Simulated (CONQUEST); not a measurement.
# Band-structure run of AlP

The run: band-structure run of AlP (4 atoms in the cell). Method and program: Kohn-Sham DFT of a periodic cell, revPBE, PseudoDojo NC PBE, no spin polarisation (CONQUEST 1.3).

The structure derives from an entry of the Crystallography Open Database.

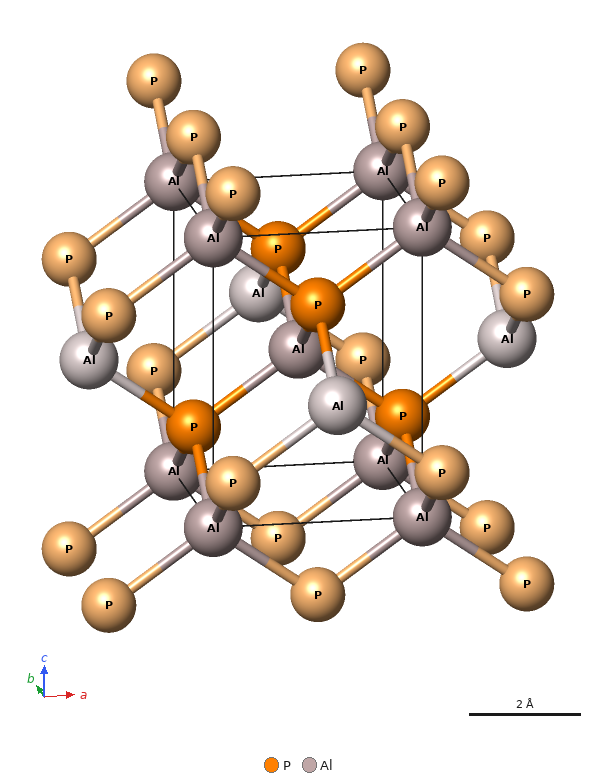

The input geometry (ball-and-stick view of the cell of the calculation, seen slightly off an axis; neighbours outside the cell are drawn fainter).

### The input
```
IO.Title AlP
IO.Coordinates coords.dat
IO.FractionalAtomicCoords T
IO.Iprint 2
IO.Iprint_init 1
General.NumberOfSpecies 2
General.PseudopotentialType hamann
General.FunctionalType 102
General.DifferentFunctional T
AtomMove.TypeOfRun static
AtomMove.FullStress T
Grid.GridCutoff 80
DM.SolutionMethod diagon
Diag.MPMesh F
Diag.kT 0.00183747
minE.SCTolerance 1e-6
SC.MaxIters 100
minE.SelfConsistent F
General.LoadRho T
Diag.KspaceLines T
Diag.NumKptLines 9
Diag.NumKpts 8
IO.writeDOS T
%block ChemicalSpeciesLabel
1 30.970 P
2 26.980 Al
%endblock
%block Diag.KpointLines
0.000000 0.000000 0.000000
0.000000 0.500000 0.000000
0.000000 0.500000 0.000000
0.500000 0.500000 0.000000
0.500000 0.500000 0.000000
0.000000 0.000000 0.000000
0.000000 0.000000 0.000000
0.000000 0.000000 0.500000
0.000000 0.000000 0.500000
0.000000 0.500000 0.500000
0.000000 0.500000 0.500000
0.500000 0.500000 0.500000
0.500000 0.500000 0.500000
0.000000 0.000000 0.500000
0.000000 0.500000 0.000000
0.000000 0.500000 0.500000
0.500000 0.500000 0.000000
0.500000 0.500000 0.500000
%endblock
```

Run as:
```bash
Conquest (self-consistent run, then this one in the same folder)
```

### What the program printed
```
Simulation cell dimensions:     7.2838 a0 x     7.2838 a0 x    10.3009 a0

      Atomic coordinates (a0)
         Atom         X         Y         Z  Species
            1    0.0000    3.6419    2.5752        1
            2    3.6419    0.0000    7.7257        1
            3    0.0000    0.0000    0.0000        2
            4    3.6419    3.6419    5.1504        2
    Using
        This calculation includes non-local pseudopotentials,
         with a maximum core radius of      8.23709393

    Job title: AlP
    Job to be run: static calculation

    Ground state search:
      Support functions represented with PAO basis
      1:1 PAO to SF mapping
      Non-spin-polarised electrons
      Solving for the K matrix using diagonalisation
      Using Fermi-Dirac smearing

    Integration grid size:     32 x   32 x   48

    Integration grid spacing:  0.228 a0 x 0.228 a0 x 0.215 a0

    Number of species:  2
    --------------------------------------------------------
    |   #  mass (au)  Charge (e)  SF Rad (a0)  NSF  Label  |
    --------------------------------------------------------
    |   1     30.970       5.000        7.056   13  P      |
    |   2     26.980       3.000        8.650   13  Al     |
    --------------------------------------------------------

    The functional used will be GGA revPBE98

           radial cut-off to be used is taken to be max PAO cut-off radius for this species:    6.725484

           greatest ang. mom. for making density from PAOs:  2

           radial cut-off to be used is taken to be max PAO cut-off radius for this species:    8.237094

           greatest ang. mom. for making density from PAOs:  2
    Minimum blocs/proc is      768. Maximum blocs/proc is      768
    set_atom_dens: In set_atomic_density, electrons :      16.000000000000
 matrix_size & matrix_size_padH =           52          52

    Screened ion int: energy:     -12.329407388600 Ha

          Harris-Foulkes Energy            :       -18.538013137716788 Ha
          (TS=0 as O(N) or entropic contribution is negligible)
          DFT Total Energy                 :       -18.476169855907617 Ha
          Total number of electrons        :        16.000054983155703
      | Number of electrons      =        16.000055
      |* band energy as 2Tr[K.H] =        -6.187353493062327 Ha
      |  screened ion-ion energy =       -12.329407388599702 Ha
      |  Ha correction           =        -0.374185134104329 Ha
      |  XC correction           =         0.352932878049568 Ha
      |* Harris-Foulkes energy   =       -18.538013137716788 Ha
      |* DFT total energy        =       -18.476169855907617 Ha
      |  estimated accuracy      =        -0.061843281809171 Ha
    get_E_and_F: Change in energy during last step of electronic optimisation:  0.00000E+00

    BIBLIOGRAPHY: Please consider citing the following references in the conquest.bib file

    CONQUEST:         Bowler2002pt, Miyazaki2004, Nakata2020
    Basis:            Bowler2019
    DM:               Bowler:2006xr
    Pseudopotentials: Hamann2013, Bowler2019
    XC functional:    Zhang1998

    Warnings written to file Conquest_warnings; please check
```

### File coords.dat
```
    7.2838341950     0.0000000000     0.0000000000
    0.0000000000     7.2838341950     0.0000000000
    0.0000000000     0.0000000000    10.3008971053
4
  0.0000000000   0.5000000000   0.2500000000 1 T T T
  0.5000000000   0.0000000000   0.7500000000 1 T T T
  0.0000000000   0.0000000000   0.0000000000 2 T T T
  0.5000000000   0.5000000000   0.5000000000 2 T T T
```

### Summary

| quantity | value |
| --- | --- |
| outcome | converged |
| space group (tolerance 0.01 Å) | F-43m (216) |
| electrons treated | 16 |
| Fermi energy of the self-consistent step | −5.411 eV |
| gap on the band path | 1.57 eV |
| hardware | 1 thread of Intel Xeon (Granite Rapids), 12 GiB of memory available, shared host |
| wall time | 4.5 s |
| peak memory | 0.26 GiB |

### Notes

Further notes kept with the run: read_and_write: Functional in input file differs to pseudopotential but proceeding: 102 101. Points of doubt noted for this run: potential of other functional.
